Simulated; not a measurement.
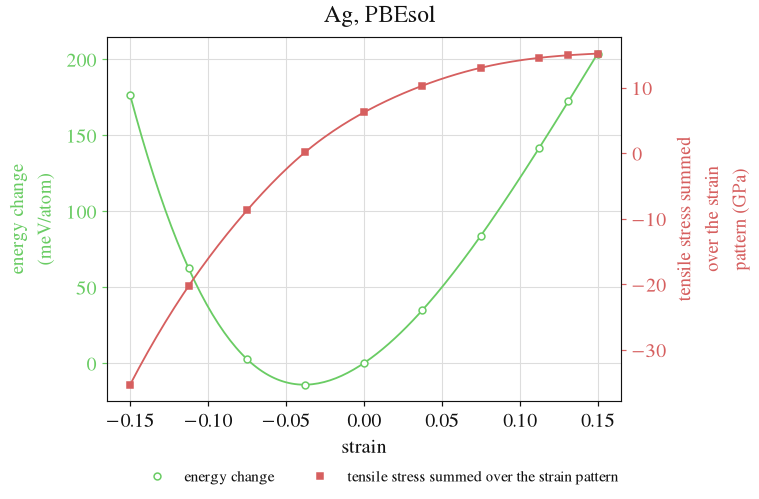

Method: homogeneous strain of a crystal along one Voigt pattern with engineering shear, fractional coordinates fixed, by plane-wave density functional theory with PAW datasets, free energies less that of the undisturbed cell; scalar-relativistic. Level: PBEsol, no spin polarisation.

| setting | value |
| --- | --- |
| wave cutoff | 420 eV |
| k mesh | 18×18×10 |
| occupations | Gaussian |
| smearing width | 0.15 eV |
| k shift | (0, 0, 0) (mesh steps) |
| start | as given |
| strain pattern | (0, 0, 1, 0, 0, 0) (xx yy zz yz xz xy with engineering shear) |

Starting cell:
```xyz
2
Lattice="2.9300 0.0000 0.0000 -1.4650 2.5375 0.0000 0.0000 0.0000 4.7900" Properties=species:S:1:pos:R:3 pbc="T T T"
Ag    0.0000    1.6916    1.1975
Ag    1.4650    0.8458    3.5925
```

Caption: Energy change and tensile stress summed over the strain pattern against strain for Ag, space group P6_3/mmc (No. 194).

The energy falls towards negative values, so the start isn't a stationary minimum along this path. The energy change is 176 meV/atom at strain −0.1500 and 204 meV/atom at 0.1500; the lowest computed point is at strain −0.0375 (−14 meV/atom), in a single well. The tensile stress summed over the strain pattern rises from −35.3 GPa at strain −0.1500 to 15.2 GPa at 0.1500, and changes sign near −0.038. The slope of stress against strain at the start, which at zero pressure is the clamped-ion constant C33, is 136 GPa.

Limits of the calculation: reference crystal is not relaxed.

Cost: 10 of the runs behind this (PBEsol single point; inputs of 2 atoms) took 3.4 to 19 s of wall time each (median 15 s), on one thread of Intel Xeon 6975P-C (Granite Rapids) or Intel Xeon at 2.5 GHz (Skylake/Cascade Lake). Launch command: `dft run input.yaml --threads 1 --pin off --max-ram 2560MiB --backend cpu --events-out ev --progress --plain --runs-dir out`. The hosts were shared, so the times are rough. The program was a development build.
